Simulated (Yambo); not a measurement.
System: WS2, space group R3m (No. 160), 3 atoms in the primitive cell; a = 3.158 Å, c = 18.490 Å (hexagonal axes). Starting point: LDA, PseudoDojo 0.4.1 SR LDA standard, no spin polarisation, no spin-orbit coupling, 4×4×4 k mesh, 952 eV cutoff, fixed occupations (Yambo). Many-body step: G0W0 with frequency dependence of W plasmon pole, bands in the response 133, bands in the self-energy 133, cutoff of the response matrix 12 Ry and cutoff of exchange and Vxc 70 Ry.

In LDA the smallest gap over these k points is 1.30 eV, with direct gaps of 2.28 eV at Z, 2.91 eV at (0.00, 0.00, 0.25) and 3.41 eV at Γ.

Question: What does G0W0 give?

Answer: Over the k points that were corrected, the smallest gap goes from 1.30 eV in LDA (Z to (0.00, 0.00, 0.25)) to 1.83 eV in G0W0 (Z to (0.00, 0.00, 0.25)), a change of +0.53 eV (+41 %). Counted from the valence top, the lowest empty level moves by +0.49 eV at Z, +0.53 eV at (0.00, 0.00, 0.25) and +0.52 eV at Γ: a spread of 0.04 eV on a mean of 0.51 eV, so one scissor shift describes this level well. Only one empty level a point was corrected, so a higher one could drop under them. The top filled level also moves against the valence top, by −0.09 eV at (0.00, 0.00, 0.25). The quasiparticle weight (renormalisation factor) lies between 0.79 and 0.80 for the top filled and first empty levels.

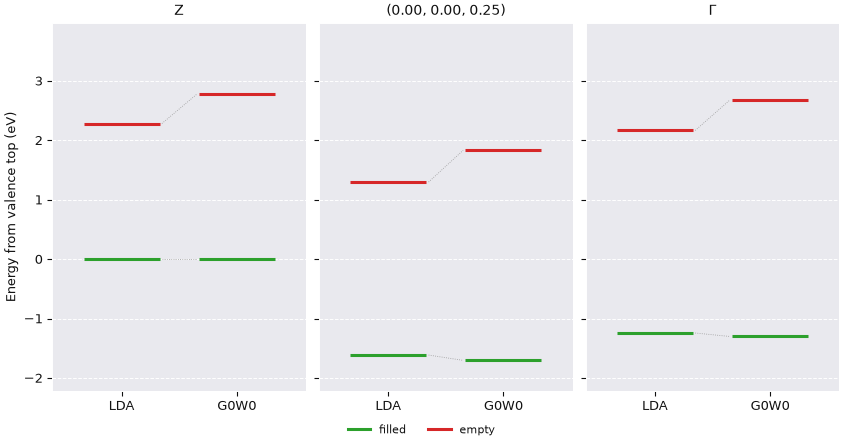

Levels at Z, (0.00, 0.00, 0.25) and Γ in LDA and in G0W0, each set counted from its own valence top. Only the states that were corrected are drawn, so degenerate partners can be missing. In reduced coordinates of the cell that was run, Z is (0.5, 0.5, 0.5).

```csv
k point,LDA direct gap (eV),G0W0 direct gap (eV)
Z,2.28,2.77
"(0.00, 0.00, 0.25)",2.91,3.53
Γ,3.41,3.98
```

The k mesh is coarse (spacing up to 0.58 Å⁻¹), so the values aren't converged. This k mesh misses the band edges, so its gaps are larger than the crystal's. Spin-orbit coupling is left out, which matters for W. Bands, cutoffs and mesh are finite, so these values aren't at the basis limit.

Timing: the Yambo run behind this (3 atoms in its input) needed 27 min of wall time on one thread of Arm Neoverse V1. The host was shared, so the time is rough. The ground-state run before it isn't counted.
